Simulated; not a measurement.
## A series of single points on MoS₂

System: MoS₂ (P-6m2, 3 atoms in the cell).
Method: DFT PBE+D3(BJ), scalar-relativistic, plane waves, PAW, no spin polarisation.

The 7 runs differ only in the geometry, by an even scaling of the cell at fixed fractional positions. The structure derives from a Materials Project entry.

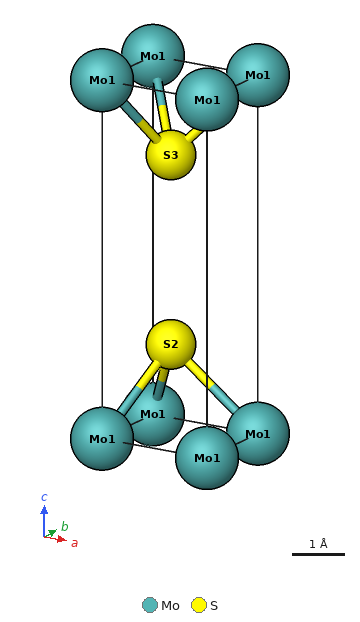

Figure 1. The structure of run 4 (ball-and-stick view of the cell of the calculation, seen slightly off an axis; atoms are numbered from 1 in the order of the input).

**Input of run 4**
```yaml
crystal:
  lattice:
    - [3.0663690281, 0.0, 0.0]
    - [-1.5331845141, 2.6555534757, 0.0]
    - [0.0, 0.0, 7.0097195983]
  atoms:
    - { symbol: Mo, position: [0.0, 0.0, 0.0] }
    - { symbol: S, position: [0.3333333333, 0.6666666667, 0.2357940733] }
    - { symbol: S, position: [0.3333333333, 0.6666666667, 0.7642059267] }
basis:
  ecutwfc: 420
kpoints:
  mp_grid: { grid: [12, 12, 6] }
hamiltonian:
  xc: pbe
  dispersion: d3bj
scf:
  occupations: { method: gaussian, width: 0.05 }
output:
  forces: true
  stress: true
  eigenvalues: true
```

Command:
```bash
dft run input.yaml --threads 1 --pin off --max-ram 2048MiB --backend cpu --events-out ev --progress --plain --runs-dir out
```

Lattice vectors (Å) and fractional positions of run 4:
```
   3.066369    0.000000    0.000000
  -1.533185    2.655553    0.000000
   0.000000    0.000000    7.009720
Mo  0.000000  0.000000  0.000000
S   0.333333  0.666667  0.235794
S   0.333333  0.666667  0.764206
```

Run 6 differs from it as follows:
```diff
-    - [3.0663690281, 0.0, 0.0]
-    - [-1.5331845141, 2.6555534757, 0.0]
-    - [0.0, 0.0, 7.0097195983]
+    - [3.1460698667, 0.0, 0.0]
+    - [-1.5730349334, 2.7245764266, 0.0]
+    - [0.0, 0.0, 7.1919157153]
```

**Results, with one run withheld**

| run | volume per atom (Å³) | free energy per atom, from the lowest run given (meV) | pressure (GPa) | gap on the mesh (eV) |
| --- | --- | --- | --- | --- |
| 1 | 16.743 | 139.41 | 22.80 | 1.38 |
| 2 | 17.504 | 54.70 | 13.22 | 1.33 |
| 3 | 18.265 | 10.90 | 5.51 | 1.30 |
| 4 | 19.026 | 0.00 | −0.70 | 1.26 |
| 5 | 19.788 | 15.61 | −5.69 | 1.22 |
| 6 | 20.549 | ? | ? | ? |
| 7 | 21.310 | 106.45 | −12.90 | 1.16 |

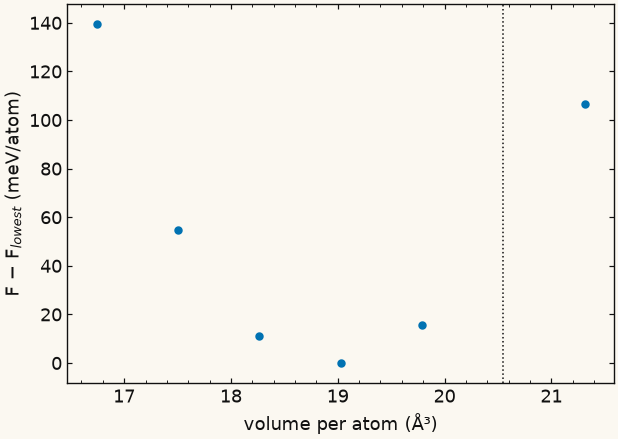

Figure 2. Free energy per atom of the runs given; the dotted line marks run 6.

Fit the runs given and predict run 6.

A cubic polynomial in V^(−2/3) (the Birch–Murnaghan form), fitted to the 6 runs given, misses them by at most 0.02 meV per atom. With x = V^(−2/3) − 0.14207 Å⁻², it reads F = 1.4099 + 2466.8 x + 9.5527e+05 x² + 1.3403e+06 x³ (meV per atom). At run 6 it gives 52.45 meV per atom, and the run itself gives 52.49. The slope of the fit gives a pressure −dF/dV of −9.69 GPa there, and the run prints −9.70 GPa. The fit has its minimum at 18.933 Å³ per atom, where V d²F/dV² gives 142 GPa. Cell shape and fractional positions are held, so this is the stiffness under even scaling; the relaxed bulk modulus wasn't computed and can be far lower in a crystal of layers, chains or molecules like this one. The gap on the mesh goes, without turning, from 1.38 eV in run 1 to 1.16 eV in run 7; run 6 has 1.19 eV. These are gaps of this functional on this mesh, which can miss the band edges; they aren't the measured gap.

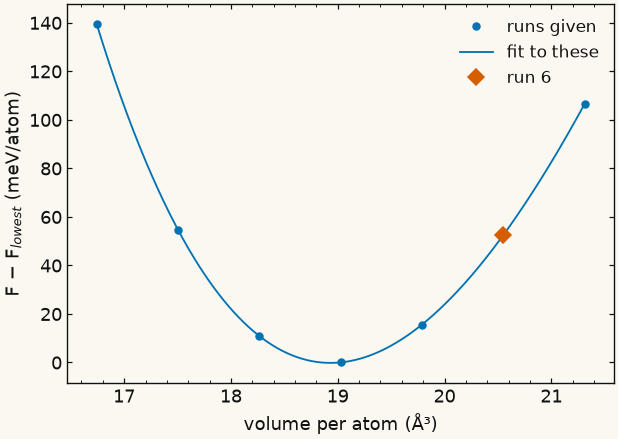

Figure 3. The fit and the withheld run.

**Output, shortened to warnings, some set-up lines, iterations and results (run 6)**
```
Basis set: ecut = 420 eV, 1189 PW (Γ), exchange–correlation on 48×48×100 points (8 copies of the dense FFT grid, shifted against one another)
Symmetry: 12 space group operations
k-points: 76 of 864 (time reversal used)
Initial density: superposition of atomic densities (neutral atoms: chi_scale 0, normalization atom), corrected by the library's trained network
[...]
SCF iter   1: F=—  HF=-6763.655782 eV  |F-HF|=—  |Δ(HF+E_count)|=         —  Δρ=5.51e-3  dr2=9.04e-3  ethr=1.77e-3  ⟨swp⟩=6.1  Hψ=7071  notcnv=0
SCF iter   2: F=—  HF=-6763.663219 eV  |F-HF|=—  |Δ(HF+E_count)|=   7.44e-3  Δρ=4.39e-3  dr2=2.70e-2  ethr=3.48e-5  ⟨swp⟩=2.1  Hψ=2908  notcnv=0
SCF iter   3: F=—  HF=-6763.663348 eV  |F-HF|=—  |Δ(HF+E_count)|=   1.29e-4  Δρ=3.55e-3  dr2=2.01e-2  ethr=3.48e-5  ⟨swp⟩=2.0  Hψ=2120  notcnv=0
SCF iter   4: F=—  HF=-6763.662431 eV  |F-HF|=—  |Δ(HF+E_count)|=   9.17e-4  Δρ=1.71e-3  dr2=3.41e-3  ethr=3.48e-5  ⟨swp⟩=1.1  Hψ=1296  notcnv=0
SCF iter   5: F=—  HF=-6763.662487 eV  |F-HF|=—  |Δ(HF+E_count)|=   5.70e-5  Δρ=4.06e-4  dr2=1.93e-4  ethr=1.31e-5  ⟨swp⟩=1.0  Hψ=1294  notcnv=0
SCF iter   6: F=—  HF=-6763.662508 eV  |F-HF|=—  |Δ(HF+E_count)|=   2.02e-5  Δρ=5.23e-5  dr2=1.06e-6  ethr=7.42e-7  ⟨swp⟩=2.2  Hψ=1713  notcnv=0
SCF iter   7: F=—  HF=-6763.662547 eV  |F-HF|=—  |Δ(HF+E_count)|=   3.95e-5  Δρ=1.15e-5  dr2=8.78e-8  ethr=3.85e-10  ⟨swp⟩=4.8  Hψ=7100  notcnv=0
SCF iter   8: F=-6763.662547 eV  HF=-6763.662547 eV  |F-HF|=9.99e-10  |Δ(HF+E_count)|=   2.10e-8  Δρ=1.99e-6  dr2=3.52e-9  ethr=3.38e-10  ⟨swp⟩=3.0  Hψ=4911  notcnv=0
SCF 1 converged in 8 iterations: F = -6763.662547 eV  dr2 = 3.52e-9
SCF converged after 8 iterations
Free energy (F): -6763.662547 eV
Harris-Foulkes:  -6763.662547 eV  (|F-HF|=9.99e-10)
Internal energy: -6763.662547 eV  (E = F + TS)
E sigma→0 (E₀):  -6763.662547 eV
Fermi energy:    8.851118 eV
--- Per-component energies (eV) ---
  E_band       = -206.156965
  E_kinetic    = 650.081579
  E_local      = -2507.901921  (includes V_loc(G=0)·N_el)
  E_nonlocal   = 198.841880
  E_hartree    = 1003.898193
  E_xc         = -376.366135
  E_vxc        = -402.123770  (∫ρ·V_xc dr)
  E_paw        = -4401.112088  (= ΣΔE_a)
  E_vpaw       = -152.848539  (= ΣTr[D̂ρ^β])
  E_aug_tail   = 0.000050  (compensation charges beyond the density's cutoff)
  E_ewald      = -1329.992245
  E_disp       = -1.111860  (pairwise vdW)
  E_smearing   = -0.000000  (= −TS)
  E_closure    = 0.000000  (closes the sum)
  Σ components = -6763.662547   (vs F -6763.662547, Δ=0.00e0)
--- Forces (eV/Å), atoms counted from 1 ---
  atom   1  Mo    -0.00000000     0.00000000     0.00000000
  atom   2  S      0.00000000    -0.00000000    -1.98115398
  atom   3  S      0.00000000    -0.00000000     1.98115398
  max |Σ_I F_I| component: 4.16e-17 eV/Å
--- Stress (GPa, compression-positive) ---
       -5.154630      -0.000000       0.000000
       -0.000000      -5.154630       0.000000
        0.000000       0.000000     -18.777019
  P = ⅓ Tr σ = -9.6954 GPa (-96.954 kbar)
```

Cost: 7 timed runs behind this (PBE+D3(BJ) single point; inputs of 3 atoms) took 5.6 to 7.1 s of wall time each (median 6.5 s), on one thread of AMD EPYC 7R43 (Zen 3). The hosts were shared, so the times are rough. The program was a development build.
